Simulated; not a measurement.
**Nudged elastic band, with input and output: Al₄Ga₄P₇ (part 3 of 3)**

The same run, continued: Al₄Ga₄P₇ (defect cell, 15 atoms in the cell); DFT PBE, scalar-relativistic, plane waves, PAW; cutoff 420 eV, 4×4×4 k-mesh, Gaussian smearing of 0.05 eV. The structure derives from a Materials Project entry. The run did not end well. It belongs to a series of runs on one base structure; here: band between the two ends.

Geometry of the input (Å; fractional positions):
```
3.8961  3.8961  5.5020
3.8961  -3.8961  -5.5020
-3.8961  3.8961  -5.5020
Al 0.4915  0.4877  0.4962
Al 0.4962  -0.0004  0.0034
Al 0.0085  0.0047  0.4962
Al 0.0038  0.5072  0.0034
Ga -0.0032  0.5031  0.4999
Ga -0.0210  -0.0093  -0.0302
Ga 0.5210  -0.0093  0.5117
Ga 0.5032  0.5031  0.0062
P  0.7500  0.3751  0.1251
P  0.2500  0.3789  0.6289
P  0.2500  0.8799  0.1299
P  0.2463  0.3749  0.1239
P  0.2537  0.8775  0.6285
P  0.7490  0.8775  0.1239
P  0.7510  0.3749  0.6285
```

### Log, continued
```
NEB image 1
SCF 70 converged in 8 iterations: F = -22575.909123 eV  dr2 = 5.91e-9
NEB image 2
SCF 71 converged in 9 iterations: F = -22575.644623 eV  dr2 = 3.29e-8
NEB image 3
SCF 72 converged in 7 iterations: F = -22576.439539 eV  dr2 = 8.84e-8
NEB iter  24: max|band force component| = 1.315e-1 eV/Å  barrier→ = 1.3771 eV  barrier← = 1.3771 eV  CI = image 2  Δτ_max = 0.1082 Å  (24 SCF iters)
NEB image 1
iter 1 solved again at ethr=7.44e-6 eV; its pass at ethr=3.10e-3 eV (dr2=7.36e-3 eV) is discarded
SCF iter   1: F=—  HF=-22575.892851 eV  |F-HF|=—  |Δ(HF+E_count)|=         —  Δρ=1.40e-3  dr2=8.04e-3  ethr=7.44e-6  ⟨swp⟩=3.6  Hψ=10134  notcnv=0  defer=2
preconditioner: auto → Kerker (q_TF=auto, 2.228 Å⁻¹)  [metal: Δε(μ)=0.050 eV  Ē_g=11.938 eV  σ=0.050 eV  W_gap=0.44  n_scr=58 (ndim 8)  ℏωp=20.2 eV  f_vac=0.000  D(μ)=1.43/eV (n_scr^D=0)]
SCF iter   2: F=—  HF=-22575.891756 eV  |F-HF|=—  |Δ(HF+E_count)|=   1.09e-3  Δρ=7.75e-4  dr2=2.96e-3  ethr=7.44e-6  ⟨swp⟩=1.2  Hψ=2356  notcnv=0
SCF iter   3: F=—  HF=-22575.891239 eV  |F-HF|=—  |Δ(HF+E_count)|=   5.18e-4  Δρ=1.33e-4  dr2=1.34e-4  ethr=2.99e-6  ⟨swp⟩=2.0  Hψ=3599  notcnv=0
SCF iter   4: F=—  HF=-22575.891239 eV  |F-HF|=—  |Δ(HF+E_count)|=   1.89e-7  Δρ=9.24e-5  dr2=4.48e-5  ethr=1.35e-7  ⟨swp⟩=2.0  Hψ=4138  notcnv=0
SCF iter   5: F=—  HF=-22575.891144 eV  |F-HF|=—  |Δ(HF+E_count)|=   9.44e-5  Δρ=3.41e-5  dr2=1.45e-5  ethr=4.53e-8  ⟨swp⟩=2.1  Hψ=3970  notcnv=0
SCF iter   6: F=—  HF=-22575.891145 eV  |F-HF|=—  |Δ(HF+E_count)|=   7.09e-7  Δρ=1.40e-5  dr2=2.01e-6  ethr=1.47e-8  ⟨swp⟩=2.0  Hψ=4182  notcnv=0
SCF iter   7: F=—  HF=-22575.891145 eV  |F-HF|=—  |Δ(HF+E_count)|=   3.69e-7  Δρ=5.21e-6  dr2=2.63e-7  ethr=2.03e-9  ⟨swp⟩=2.1  Hψ=3144  notcnv=0
SCF iter   8: F=-22575.891145 eV  HF=-22575.891146 eV  |F-HF|=2.96e-8  |Δ(HF+E_count)|=   8.64e-8  Δρ=2.45e-6  dr2=3.78e-8  ethr=1.01e-10  ⟨swp⟩=5.0  Hψ=7841  notcnv=0
SCF 73 converged in 8 iterations: F = -22575.891145 eV  dr2 = 3.78e-8
NEB image 2
iter 1 solved again at ethr=2.30e-5 eV; its pass at ethr=3.10e-3 eV (dr2=2.28e-2 eV) is discarded
SCF iter   1: F=—  HF=-22575.646403 eV  |F-HF|=—  |Δ(HF+E_count)|=         —  Δρ=3.08e-3  dr2=2.33e-2  ethr=2.30e-5  ⟨swp⟩=3.6  Hψ=11006  notcnv=0  defer=2
preconditioner: auto → LDOS  [metal: Δε(μ)=0.012 eV  Ē_g=11.922 eV  σ=0.050 eV  W_gap=0.13  n_scr=58 (ndim 8)  ℏωp=20.2 eV  f_vac=0.021  D(μ)=2.66/eV (n_scr^D=14)  β→1.0]
SCF iter   2: F=—  HF=-22575.644265 eV  |F-HF|=—  |Δ(HF+E_count)|=   2.14e-3  Δρ=9.02e-4  dr2=6.57e-3  ethr=2.30e-5  ⟨swp⟩=2.1  Hψ=4324  notcnv=0
SCF iter   3: F=—  HF=-22575.643451 eV  |F-HF|=—  |Δ(HF+E_count)|=   8.14e-4  Δρ=4.93e-4  dr2=3.10e-3  ethr=6.63e-6  ⟨swp⟩=2.0  Hψ=3674  notcnv=0
SCF iter   4: F=—  HF=-22575.642771 eV  |F-HF|=—  |Δ(HF+E_count)|=   6.80e-4  Δρ=2.16e-4  dr2=3.51e-4  ethr=3.13e-6  ⟨swp⟩=2.0  Hψ=3024  notcnv=0
SCF iter   5: F=—  HF=-22575.642685 eV  |F-HF|=—  |Δ(HF+E_count)|=   8.62e-5  Δρ=9.68e-5  dr2=9.43e-5  ethr=3.54e-7  ⟨swp⟩=2.0  Hψ=4015  notcnv=0
SCF iter   6: F=—  HF=-22575.642656 eV  |F-HF|=—  |Δ(HF+E_count)|=   2.90e-5  Δρ=5.19e-5  dr2=2.88e-5  ethr=9.53e-8  ⟨swp⟩=2.0  Hψ=4095  notcnv=0
SCF iter   7: F=—  HF=-22575.642650 eV  |F-HF|=—  |Δ(HF+E_count)|=   5.99e-6  Δρ=1.68e-5  dr2=2.48e-6  ethr=2.90e-8  ⟨swp⟩=2.0  Hψ=4095  notcnv=0
SCF iter   8: F=—  HF=-22575.642650 eV  |F-HF|=—  |Δ(HF+E_count)|=   2.71e-7  Δρ=6.97e-6  dr2=3.31e-7  ethr=2.50e-9  ⟨swp⟩=3.0  Hψ=4295  notcnv=0
SCF iter   9: F=-22575.642650 eV  HF=-22575.642650 eV  |F-HF|=6.58e-9  |Δ(HF+E_count)|=   3.86e-8  Δρ=2.78e-6  dr2=3.58e-8  ethr=1.01e-10  ⟨swp⟩=5.0  Hψ=7890  notcnv=0
SCF 74 converged in 9 iterations: F = -22575.642650 eV  dr2 = 3.58e-8
NEB image 3
iter 1 solved again at ethr=9.77e-6 eV; its pass at ethr=3.10e-3 eV (dr2=9.68e-3 eV) is discarded
SCF iter   1: F=—  HF=-22576.495865 eV  |F-HF|=—  |Δ(HF+E_count)|=         —  Δρ=2.58e-3  dr2=1.01e-2  ethr=9.77e-6  ⟨swp⟩=3.4  Hψ=11829  notcnv=0
preconditioner: auto → Kerker (q_TF=auto, 2.228 Å⁻¹)  [metal: Δε(μ)=0.021 eV  Ē_g=11.968 eV  σ=0.050 eV  W_gap=0.23  n_scr=58 (ndim 8)  ℏωp=20.2 eV  f_vac=0.000  D(μ)=2.52/eV (n_scr^D=14)]
SCF iter   2: F=—  HF=-22576.494839 eV  |F-HF|=—  |Δ(HF+E_count)|=   1.03e-3  Δρ=1.39e-3  dr2=3.39e-3  ethr=9.77e-6  ⟨swp⟩=1.0  Hψ=2341  notcnv=0
SCF iter   3: F=—  HF=-22576.494687 eV  |F-HF|=—  |Δ(HF+E_count)|=   1.52e-4  Δρ=1.82e-4  dr2=1.47e-4  ethr=3.43e-6  ⟨swp⟩=2.2  Hψ=3745  notcnv=0
SCF iter   4: F=—  HF=-22576.494705 eV  |F-HF|=—  |Δ(HF+E_count)|=   1.75e-5  Δρ=1.07e-4  dr2=4.14e-5  ethr=1.48e-7  ⟨swp⟩=2.0  Hψ=3947  notcnv=0
SCF iter   5: F=—  HF=-22576.494648 eV  |F-HF|=—  |Δ(HF+E_count)|=   5.67e-5  Δρ=3.40e-5  dr2=1.39e-5  ethr=4.19e-8  ⟨swp⟩=2.0  Hψ=4086  notcnv=0
SCF iter   6: F=—  HF=-22576.494648 eV  |F-HF|=—  |Δ(HF+E_count)|=   6.02e-7  Δρ=1.40e-5  dr2=1.81e-6  ethr=1.41e-8  ⟨swp⟩=2.1  Hψ=3205  notcnv=0
SCF iter   7: F=—  HF=-22576.494649 eV  |F-HF|=—  |Δ(HF+E_count)|=   4.59e-8  Δρ=4.51e-6  dr2=1.96e-7  ethr=1.83e-9  ⟨swp⟩=2.1  Hψ=3071  notcnv=0
SCF iter   8: F=-22576.494649 eV  HF=-22576.494649 eV  |F-HF|=3.12e-8  |Δ(HF+E_count)|=   2.78e-8  Δρ=2.38e-6  dr2=2.10e-8  ethr=1.01e-10  ⟨swp⟩=5.0  Hψ=8178  notcnv=0
SCF 75 converged in 8 iterations: F = -22576.494649 eV  dr2 = 2.10e-8
NEB iter  25: max|band force component| = 9.452e-2 eV/Å  barrier→ = 1.3791 eV  barrier← = 1.3791 eV  CI = image 2  Δτ_max = 0.0990 Å  (25 SCF iters)
```

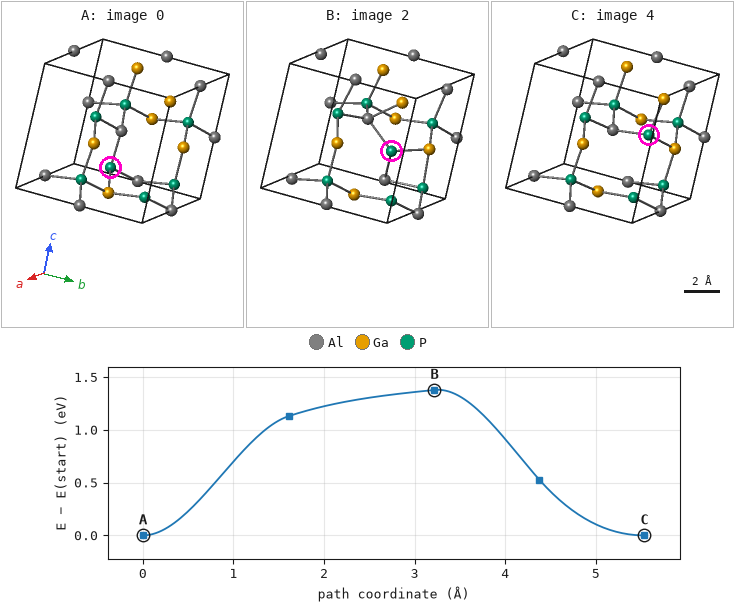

*Images of the last band (counted from 0; ball-and-stick, simulation cell, seen slightly off an axis), with the moving atom and its periodic copies ringed, above the energy along the path; the line is a cubic interpolation that uses the forces.*

The highest image is number 2, 1.379 eV above the start and 1.379 eV above the end (the climbing image); start and end have the same energy. The path is 5.54 Å long, and P12 moves most (3.90 Å). The band had not converged after 25 iterations.

### The last band as extended XYZ (Å, eV, eV/Å)
```
15
Lattice="3.8961 3.8961 5.5020 3.8961 -3.8961 -5.5020 -3.8961 3.8961 -5.5020" Properties=species:S:1:pos:R:3:forces:R:3 image=0 energy=-22577.02175
Al    1.8821    1.9480   -2.7093    0.0030   0.0000  -0.0003
Al    1.9185    1.9480    2.7134   -0.0063   0.0000  -0.0043
Al   -1.8821    1.9480   -2.7093   -0.0030   0.0000  -0.0003
Al    1.9775   -1.9480   -2.7886    0.0063   0.0000  -0.0043
Ga    0.0000   -0.0246   -5.5358    0.0000   0.0027   0.0028
Ga    0.0000   -0.1635    0.1020    0.0000   0.0012   0.0020
Ga    0.0000    4.0596    0.1020    0.0000  -0.0012   0.0020
Ga    3.8961    0.0246   -0.0338    0.0000  -0.0027   0.0028
P     3.8961    1.9480    1.3739    0.0000   0.0000  -0.0014
P     0.0000    1.9480   -4.1690    0.0000   0.0000  -0.0019
P     3.8961   -1.9480   -4.1801    0.0000   0.0000   0.0021
P     1.9376   -0.0182   -1.3888   -0.0025   0.0003   0.0002
P     1.9585    0.0182   -6.8908    0.0025  -0.0003   0.0002
P     5.8545   -0.0182   -1.3888    0.0025   0.0003   0.0002
P     1.9376    3.9143   -1.3888   -0.0025  -0.0003   0.0002
15
Lattice="3.8961 3.8961 5.5020 3.8961 -3.8961 -5.5020 -3.8961 3.8961 -5.5020" Properties=species:S:1:pos:R:3:forces:R:3 image=1 energy=-22575.89115
Al    1.8251    2.3548   -2.9414   -0.0027  -0.0304   0.0011
Al    2.0002    1.9139    2.7426    0.0067   0.0235  -0.0043
Al   -2.0096    1.8307   -2.6682    0.0366  -0.0163  -0.0114
Al    2.0942   -1.7221   -2.8945   -0.0432   0.0143  -0.0370
Ga   -0.0593    0.0662   -5.4914    0.0277   0.0234  -0.0094
Ga   -0.3686   -0.5578    0.6784    0.0580   0.0075  -0.0430
Ga   -0.0045    3.7317   -0.0693    0.0177  -0.0606  -0.0548
Ga    3.9441    0.1272   -0.1412   -0.0172   0.0388  -0.0453
P     3.9500    2.0075    1.3546   -0.0302   0.0276  -0.0200
P    -0.1853    2.0896   -4.2120   -0.0092   0.0329  -0.0552
P     4.0370   -2.1396   -4.2318   -0.0026   0.0091  -0.0265
P     2.6823    0.4057   -2.1109   -0.0889  -0.1454   0.2866
P     1.8845   -0.0438   -6.8856    0.0260   0.0483   0.0039
P     6.0540   -0.1163   -1.2970    0.0307   0.0118   0.0079
P     1.9155    4.1756   -1.4088   -0.0094   0.0155   0.0075
15
Lattice="3.8961 3.8961 5.5020 3.8961 -3.8961 -5.5020 -3.8961 3.8961 -5.5020" Properties=species:S:1:pos:R:3:forces:R:3 image=2 energy=-22575.64265
Al    1.7747    2.6111   -3.0570   -0.0240  -0.0587   0.0253
Al    2.0886    1.7959    2.7324    0.0218  -0.0060   0.0135
Al   -2.1892    1.7749   -2.6411    0.0640   0.0070   0.0268
Al    2.2539   -1.6991   -2.8168    0.0039   0.0448   0.0036
Ga   -0.0520    0.0157   -5.4602   -0.0056   0.0029   0.0213
Ga   -0.6497   -0.2966    0.6499    0.0535  -0.0220  -0.0171
Ga   -0.0854    3.8358    0.0553   -0.0025  -0.0332  -0.0664
Ga    4.0048   -0.0327   -0.0118   -0.0579  -0.0044  -0.0654
P     4.0755    1.9582    1.3984   -0.0073   0.0322   0.0167
P    -0.2618    1.9590   -4.0726    0.0069  -0.0108   0.0027
P     4.1294   -2.1284   -4.2416    0.0196   0.0442  -0.0042
P     3.4069    0.9245   -3.2734   -0.0871  -0.0111   0.1007
P     1.8738   -0.1055   -6.8622    0.0070   0.0139  -0.0041
P     5.9986   -0.1910   -1.3669   -0.0042   0.0017  -0.0598
P     1.8783    4.1884   -1.2934    0.0117  -0.0004   0.0064
15
Lattice="3.8961 3.8961 5.5020 3.8961 -3.8961 -5.5020 -3.8961 3.8961 -5.5020" Properties=species:S:1:pos:R:3:forces:R:3 image=3 energy=-22576.49465
Al    1.7435    2.4447   -2.9380   -0.0790  -0.2576   0.2009
Al    2.1067    1.8635    2.7088   -0.0122   0.0331   0.0343
Al   -2.0124    1.8245   -2.6176    0.1605   0.0011   0.0849
Al    2.1165   -1.6640   -2.6355   -0.1765  -0.0205   0.1929
Ga   -0.0057   -0.0316   -5.4446    0.0125  -0.0704   0.0662
Ga   -0.2184   -0.2808    0.3405    0.4011  -0.0372  -0.2518
Ga   -0.0562    3.7642    0.0063   -0.0105  -0.0998  -0.0064
Ga    3.7161   -0.0465   -0.2114   -0.3261  -0.0368  -0.1516
P     4.0680    1.8982    1.3694   -0.0309  -0.0800   0.0294
P    -0.1790    1.9621   -4.1283    0.0469  -0.0187  -0.0235
P     4.0076   -2.0782   -4.1114   -0.1554   0.0331   0.1964
P     3.7059    1.5702   -3.7923    0.2721   0.6270  -0.4947
P     1.9139   -0.0549   -6.8751    0.0039   0.0287   0.0252
P     5.9087   -0.1629   -1.3149   -0.1242   0.0004   0.0727
P     1.9183    4.0889   -1.3014    0.0180  -0.1024   0.0254
15
Lattice="3.8961 3.8961 5.5020 3.8961 -3.8961 -5.5020 -3.8961 3.8961 -5.5020" Properties=species:S:1:pos:R:3:forces:R:3 image=4 energy=-22577.02175
Al    1.9480    2.0140   -2.7928    0.0000  -0.0031   0.0003
Al    1.9480    1.9775    2.7886    0.0000   0.0063   0.0044
Al   -1.9480    1.9185   -2.7134    0.0000  -0.0063   0.0044
Al    1.9480   -2.0140   -2.7928    0.0000   0.0031   0.0003
Ga    0.0246    0.0000   -5.4681   -0.0027   0.0000  -0.0028
Ga    0.1635    0.0000   -0.1020   -0.0012   0.0000  -0.0020
Ga   -0.0246    3.8961    0.0339    0.0027   0.0000  -0.0028
Ga    3.7326    0.0000   -0.1020    0.0012   0.0000  -0.0020
P     3.8779    1.9376    1.3888    0.0003  -0.0025  -0.0002
P    -0.0182    1.9585   -4.1132    0.0003   0.0025  -0.0002
P     3.9143   -1.9585   -4.1132   -0.0003  -0.0025  -0.0002
P     3.9143    1.9585   -4.1132   -0.0003   0.0025  -0.0002
P     1.9480    0.0000   -6.8759    0.0000   0.0000   0.0014
P     5.8441    0.0000   -1.3219    0.0000   0.0000  -0.0021
P     1.9480    3.8961   -1.3330    0.0000   0.0000   0.0020
```

### Outcome

```json
{"quantity": "outcome", "value": "stopped at the time limit"}
{"quantity": "highest image above the start (band not converged)", "value": "1.379 eV"}
{"quantity": "highest image above the end", "value": "1.379 eV"}
{"quantity": "hardware", "value": "4 threads of Arm Neoverse V1, 24 GiB of memory available, shared host"}
{"quantity": "wall time", "value": "38 min (CPU time 1.8 h)"}
{"quantity": "peak memory", "value": "2.9 GiB"}
```

### What went wrong

The run was cut off by its time limit, so the output is incomplete.
